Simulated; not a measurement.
## Al$_{5}$Ga$_{2}$N$_{8}$: single-point calculation

- system: Al$_{5}$Ga$_{2}$N$_{8}$ (defect cell, 15 atoms in the cell)
- method: DFT PBEsol, scalar-relativistic, plane waves, PAW, no spin polarisation

The structure derives from a Materials Project entry. It belongs to a series of runs on one base structure; here: half-way along the straight path, unrelaxed. Figures and captions count atoms from 1; the log counts them from 0 in places.

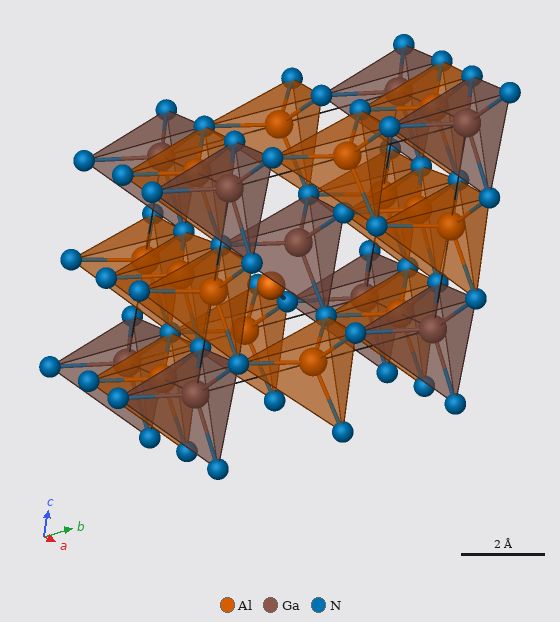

Fig. 1: The input geometry (polyhedral view of the cell of the calculation, seen slightly off an axis; polyhedra are completed across the faces of the cell).

### Summary

| quantity | value |
| --- | --- |
| outcome | converged |
| electrons treated | 81 |
| free energy | −13134.1825 eV |
| Fermi energy | 6.715 eV |
| gap on the k-point mesh | none (metallic) |
| pressure | 20.29 GPa |
| largest force (length of the vector) | 54.081 eV/Å |
| hardware | 4 threads of Arm Neoverse V1, 24 GiB of memory available, shared host |
| wall time | 9.8 s (CPU time 38 s) |
| peak memory | 0.6 GiB |

### Notes

The cell holds an odd number of electrons but the run has no spin polarisation.

### The input
```yaml
crystal:
  lattice:
    - [-4.4069948372, 4.4069948372, 0.0]
    - [0.0, 4.4069948372, -4.4069948372]
    - [-4.4069948372, 0.0, -4.4069948372]
  atoms:
    - { symbol: Al, position: [0.4965752672, 0.0034247328, -0.0034247328] }
    - { symbol: Al, position: [0.2568494495, 0.4931505505, 0.2568494495] }
    - { symbol: Al, position: [-0.0034247167, 0.0034247167, 0.4965752833] }
    - { symbol: Al, position: [0.4999999839, 0.0068494495, 0.5000000161] }
    - { symbol: Al, position: [1.61e-08, 0.4931505505, -1.61e-08] }
    - { symbol: Ga, position: [0.4999999683, 0.5029373683, 0.5000000317] }
    - { symbol: Ga, position: [3.17e-08, -0.0029373683, -3.17e-08] }
    - { symbol: "N", position: [0.6261377544, 0.1230480885, 0.6261377338] }
    - { symbol: "N", position: [0.1175424913, 0.6215405352, 0.1175425586] }
    - { symbol: "N", position: [0.6175425586, 0.6433744148, 0.6175424913] }
    - { symbol: "N", position: [0.1261377338, 0.1246764233, 0.1261377544] }
    - { symbol: "N", position: [0.1222942775, 0.635486747, 0.6340254159] }
    - { symbol: "N", position: [0.6222943462, 0.1081934988, 0.1340254223] }
    - { symbol: "N", position: [0.6340254223, 0.6354867327, 0.1222943462] }
    - { symbol: "N", position: [0.1340254159, 0.1081935597, 0.6222942775] }
basis:
  ecutwfc: 420
kpoints:
  mp_grid: { grid: [4, 4, 4] }
hamiltonian:
  xc: pbesol
scf:
  occupations: { method: gaussian, width: 0.05 }
output:
  forces: true
  stress: true
  eigenvalues: true
  write_density: true
  write_potential: true
  elf: true
  volumetric_format: npy
```

Launch command:
```bash
dft run input.yaml --threads 4 --pin off --max-ram 9216MiB --backend cpu --events-out ev --progress --plain --runs-dir out
```

### Log
```
Engine: dft, aarch64-unknown-linux-gnu
Pseudopotentials: kind: paw
Pseudopotential: Al, paw, valence charge 3, recommended cutoff 420 eV (normal), Al.paw
Pseudopotential: Ga, paw, valence charge 13, recommended cutoff 420 eV (normal), Ga.paw
Pseudopotential: N, paw, valence charge 5, recommended cutoff 420 eV (normal), N.paw
Functional definition: PBEsol
  exchange = pbesol_x
  correlation = pbesol_c
Crystal: 15 atoms, lattice volume = 171.182 Å³
Basis set: ecut = 420 eV, 3383 PW (Γ), exchange–correlation on 90×90×90 points (8 copies of the dense FFT grid, shifted against one another)
Bands: 56, of which v1, the nominal top of the filled ones, is band 41 counted from 1 (40 counted from 0)
Symmetry: 2 space group operations
Space group: Cm (ITA 8), of the structure as read, at distance tolerance 5.6e-5 Å
k-points: 24 of 64 (time reversal used)
Non-local potential: Al, projectors of the file, l = 0: 2, l = 1: 2, l = 2: 1
Non-local potential: Ga, projectors of the file, l = 0: 2, l = 1: 2, l = 2: 3, l = 3: 1
Non-local potential: N, projectors of the file, l = 0: 2, l = 1: 2, l = 2: 1
PAW form: soft (Blöchl's): semilocal exchange-correlation on the pseudo side does not see the compensation charge
PAW frozen core: Al, regenerated for the run's functional, and the local potential with it (the file was generated under x = pbe(κ = 0.804, μ = 0.2195149727645171), c = pbe(β = 0.06672455060314922))
PAW frozen core: Ga, regenerated for the run's functional, and the local potential with it (the file was generated under x = pbe(κ = 0.804, μ = 0.2195149727645171), c = pbe(β = 0.06672455060314922))
PAW frozen core: N, regenerated for the run's functional, and the local potential with it (the file was generated under x = pbe(κ = 0.804, μ = 0.2195149727645171), c = pbe(β = 0.06672455060314922))
PAW one-centre angular grid: Al, 110 points (default); XC on 64 Gauss nodes
PAW one-centre angular grid: Ga, 590 points (default); XC on 64 Gauss nodes
PAW one-centre angular grid: N, 110 points (default); XC on 64 Gauss nodes
Initial density: superposition of atomic densities (neutral atoms: chi_scale 0, normalization atom), corrected by the library's trained network
Initial wavefunctions: pseudopotential atomic-orbital guess
Functional: x = pbesol(κ = 0.804, μ = 0.12345679012345678), c = pbesol(β = 0.046)
SCF iter   1: F=—  HF=-13134.250525 eV  |F-HF|=—  |Δ(HF+E_count)|=         —  Δρ=1.28e-2  dr2=3.11e-1  ethr=1.77e-3  ⟨swp⟩=7.1  Hψ=6445  notcnv=0  defer=120
preconditioner: auto → Kerker (q_TF=auto, 2.408 Å⁻¹)  [metal: Δε(μ)=0.040 eV  Ē_g=13.878 eV  σ=0.050 eV  W_gap=0.38  n_scr=50 (ndim 8)  ℏωp=25.5 eV  f_vac=0.000  D(μ)=6.03/eV (n_scr^D=58)]
SCF iter   2: F=—  HF=-13134.200184 eV  |F-HF|=—  |Δ(HF+E_count)|=   5.03e-2  Δρ=5.95e-3  dr2=8.89e-2  ethr=3.84e-4  ⟨swp⟩=2.0  Hψ=1724  notcnv=0  defer=191
SCF iter   3: F=—  HF=-13134.184913 eV  |F-HF|=—  |Δ(HF+E_count)|=   1.53e-2  Δρ=1.55e-3  dr2=6.46e-3  ethr=1.10e-4  ⟨swp⟩=2.0  Hψ=1849  notcnv=0  defer=191
SCF iter   4: F=—  HF=-13134.183726 eV  |F-HF|=—  |Δ(HF+E_count)|=   1.19e-3  Δρ=9.11e-4  dr2=2.72e-3  ethr=7.97e-6  ⟨swp⟩=2.0  Hψ=2044  notcnv=0  defer=191
SCF iter   5: F=—  HF=-13134.182565 eV  |F-HF|=—  |Δ(HF+E_count)|=   1.16e-3  Δρ=4.03e-4  dr2=6.10e-4  ethr=3.36e-6  ⟨swp⟩=2.8  Hψ=2335  notcnv=0  defer=191
SCF iter   6: F=—  HF=-13134.182404 eV  |F-HF|=—  |Δ(HF+E_count)|=   1.61e-4  Δρ=1.78e-4  dr2=1.26e-4  ethr=7.53e-7  ⟨swp⟩=2.2  Hψ=2057  notcnv=0  defer=191
SCF iter   7: F=—  HF=-13134.182373 eV  |F-HF|=—  |Δ(HF+E_count)|=   3.12e-5  Δρ=6.37e-5  dr2=1.12e-5  ethr=1.55e-7  ⟨swp⟩=2.1  Hψ=1855  notcnv=0  defer=191
SCF iter   8: F=—  HF=-13134.182459 eV  |F-HF|=—  |Δ(HF+E_count)|=   8.59e-5  Δρ=4.23e-5  dr2=2.76e-6  ethr=1.38e-8  ⟨swp⟩=2.0  Hψ=2250  notcnv=0  defer=191
SCF iter   9: F=—  HF=-13134.182457 eV  |F-HF|=—  |Δ(HF+E_count)|=   2.05e-6  Δρ=1.45e-5  dr2=4.96e-7  ethr=3.41e-9  ⟨swp⟩=2.0  Hψ=2073  notcnv=0  defer=191
SCF iter  10: F=-13134.182456 eV  HF=-13134.182456 eV  |F-HF|=3.55e-8  |Δ(HF+E_count)|=   1.05e-7  Δρ=4.85e-6  dr2=7.47e-8  ethr=1.23e-10  ⟨swp⟩=18.9  Hψ=11294  notcnv=0
SCF 1 converged in 10 iterations: F = -13134.182456 eV  dr2 = 7.47e-8
  greatest PAW one-centre occupation: 0.995 electrons in one spin orbital (limit 2), on the Ga atom at site 5 (counted from 0), in its partial waves of l = 2
```

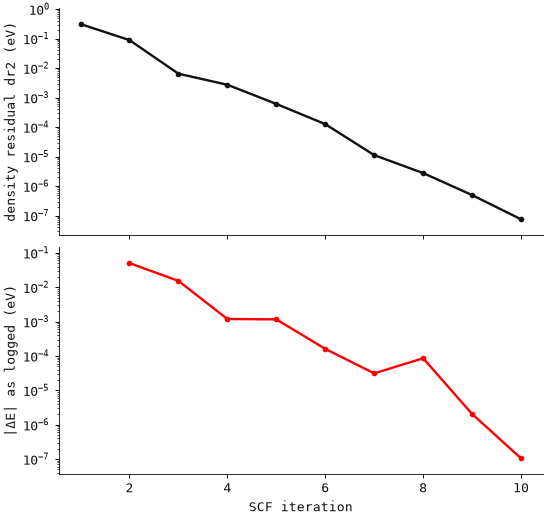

Fig. 2: Convergence of the self-consistent field: density residual dr2 and size of the energy change against the SCF iteration. The residual falls at every step.

```
SCF converged after 10 iterations
Free energy (F): -13134.182456 eV
Harris-Foulkes:  -13134.182456 eV  (|F-HF|=3.55e-8)
Internal energy: -13134.173617 eV  (E = F + TS)
E sigma→0 (E₀):  -13134.178037 eV
Entropy (-TS):   -0.008840 eV (-0.589 meV/atom)
Fermi energy:    6.715486 eV
--- Per-component energies (eV) ---
  E_band       = -61.524383
  E_kinetic    = 1412.440353
  E_local      = -6416.086618  (includes V_loc(G=0)·N_el)
  E_nonlocal   = 1288.657107
  E_hartree    = 2768.411452
  E_xc         = -812.673998
  E_vxc        = -872.791567  (∫ρ·V_xc dr)
  E_paw        = -7164.884602  (= ΣΔE_a)
  E_vpaw       = -1010.570217  (= ΣTr[D̂ρ^β])
  E_aug_tail   = 0.000595  (compensation charges beyond the density's cutoff)
  E_ewald      = -4212.084348
  E_core_change = 2.046441  (= ΣΔE_core)
  E_smearing   = -0.008840  (= −TS)
  E_closure    = 0.000000  (closes the sum)
  Σ components = -13134.182456   (vs F -13134.182456, Δ=0.00e0)
--- Forces (eV/Å), atoms counted from 1 ---
  atom   1  Al    -0.01039920     0.00555308    -0.00493142
  atom   2  Al   -54.01278795     1.91401066    -1.91401066
  atom   3  Al    -0.01039920     0.00493142    -0.00555308
  atom   4  Al    -1.04323919    -0.27259538     0.27259538
  atom   5  Al     0.74030124    -0.05846514     0.05846514
  atom   6  Ga    -1.11848357     0.44028236    -0.44028236
  atom   7  Ga     0.90917802     0.18627058    -0.18627058
  atom   8  N      0.04267702    -0.02388738     0.02388738
  atom   9  N     53.07674039    -1.86120008     1.86120008
  atom  10  N      0.07471610    -0.20517086     0.20517086
  atom  11  N     -0.17445366    -0.01936883     0.01936883
  atom  12  N      0.54594725     0.21237197     1.31743089
  atom  13  N      0.21712101    -0.23115349    -1.22582696
  atom  14  N      0.54594725    -1.31743089    -0.21237197
  atom  15  N      0.21712101     1.22582696     0.23115349
  max |Σ_I F_I| component: 2.50e-5 eV/Å
--- Stress (GPa, compression-positive) ---
       66.113864      -1.782756       1.782756
       -1.782757      -2.619217      -2.378369
        1.782757      -2.378369      -2.619217
  P = ⅓ Tr σ = 20.2918 GPa (202.918 kbar)
--- Band table (eV; the first three rows and the last of 24) ---
  k-point 0: bands = ["-8.7155", "-7.6530", "-7.5101", "-7.4191", "-7.3032", "-7.2532", "-7.1397", "-6.8259", "-6.5255", "-6.5053", "-6.3936", "-6.3514", "-5.6831", "-5.5703", "-5.4913", "-5.4489", "-5.1480", "-5.0983", "-0.3960", "0.0957", "0.6461", "0.7098", "0.9648", "2.4281", "2.8930", "3.8932", "4.3703", "4.4480", "4.5436", "4.6069", "4.7745", "5.4061", "5.6221", "5.7161", "5.8544", "5.8987", "6.0313", "6.2493", "6.7848", "6.8809", "6.9991", "7.0659", "8.5935", "10.2104", "10.7996", "11.0886", "11.7748", "12.4115", "13.5279", "13.6792", "14.3098", "14.8874", "15.0620", "15.7006", "16.2634", "16.5150"]
  k-point 1: bands = ["-8.5254", "-7.6902", "-7.5052", "-7.4456", "-7.3313", "-7.2799", "-7.1367", "-6.8941", "-6.5245", "-6.5042", "-6.3951", "-6.3531", "-5.7043", "-5.6767", "-5.5719", "-5.4464", "-5.2876", "-5.1210", "0.0387", "0.4498", "0.9721", "1.1998", "1.3343", "2.5831", "3.0464", "3.6468", "3.9265", "4.1043", "4.3826", "4.6398", "4.7379", "4.8925", "5.0100", "5.2838", "5.3954", "5.6663", "5.7142", "6.1112", "6.5041", "6.7813", "6.8388", "7.0029", "9.3061", "10.9061", "11.4672", "11.8779", "12.3909", "12.8490", "13.6823", "14.1028", "14.4760", "15.0228", "15.1553", "15.5449", "15.7151", "15.9506"]
  k-point 2: bands = ["-8.1280", "-7.9740", "-7.4943", "-7.3991", "-7.3943", "-7.3152", "-7.1022", "-7.0340", "-6.5241", "-6.5029", "-6.3968", "-6.3549", "-5.7363", "-5.6917", "-5.6093", "-5.4746", "-5.4436", "-5.1461", "0.5784", "0.9062", "1.4555", "1.5524", "2.0552", "2.8509", "3.0371", "3.1420", "3.5510", "3.8077", "3.9441", "4.0210", "4.4768", "4.5152", "4.9408", "5.0770", "5.2568", "5.3116", "5.4501", "5.7688", "6.2947", "6.6990", "6.7944", "6.9582", "9.9937", "11.7284", "12.4384", "12.5904", "12.9199", "13.1278", "13.1476", "13.9837", "14.4647", "14.9116", "15.2638", "15.7769", "15.8918", "16.4170"]
  k-point 23: bands = ["-8.1918", "-7.8580", "-7.4797", "-7.4357", "-7.3631", "-7.2677", "-7.1909", "-7.0999", "-6.5248", "-6.5041", "-6.3963", "-6.3537", "-5.8354", "-5.7140", "-5.5126", "-5.4762", "-5.2429", "-5.2374", "0.5833", "0.6492", "1.4161", "1.4437", "2.2927", "2.8214", "2.9612", "3.3690", "3.4949", "3.6196", "3.9995", "4.1118", "4.6894", "4.7732", "4.9279", "5.2309", "5.3337", "5.4104", "5.4571", "5.9447", "5.9570", "6.1658", "6.7847", "6.9333", "10.0242", "11.5084", "12.2829", "12.4608", "12.6599", "13.2419", "13.7916", "13.8119", "14.4510", "15.0014", "15.5814", "15.8354", "15.9756", "16.2218"]
```

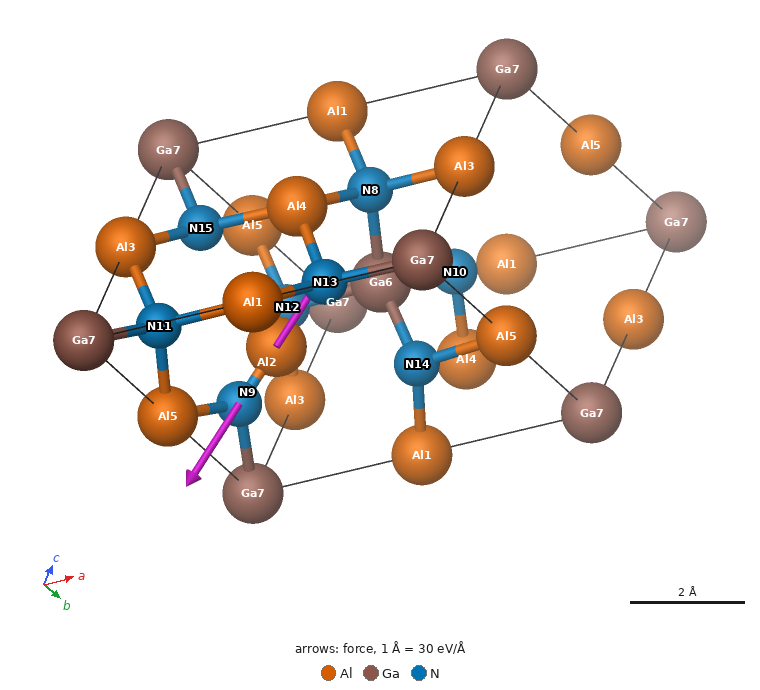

Fig. 3: Forces on the atoms as pink arrows (ball-and-stick view of the cell of the calculation, seen at an oblique angle; atoms are numbered from 1 in the order of the input); the smallest are left out. The largest act on Al2 (54.08 eV/Å); N9 (53.14 eV/Å). The geometry is not a stationary point of this energy.

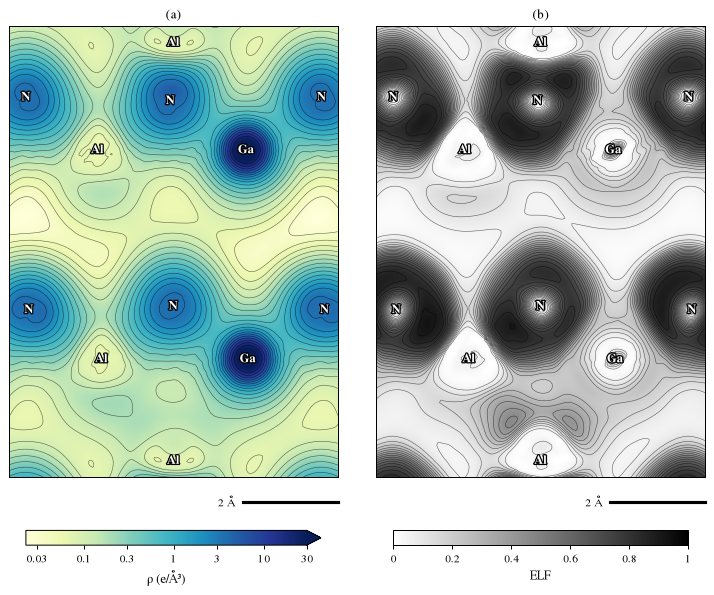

Fig. 4: (a) valence charge density (pseudo); (b) ELF on the (101̄) plane of the calculation cell. Atoms in the plane: Al, Ga and N. Al–N (1.23 Å): the density is about 1.8 e/Å³ at the midpoint; the ELF is about 0.70 at the midpoint. Ga–N (1.91 Å): ρ is about 0.79 e/Å³ halfway; the ELF is about 0.50 at the midpoint. Away from the nuclei the density in this plane falls to 0.02 e/Å³ at its lowest. In a PAW calculation such maps are meaningful between the atoms, not at the nuclei.
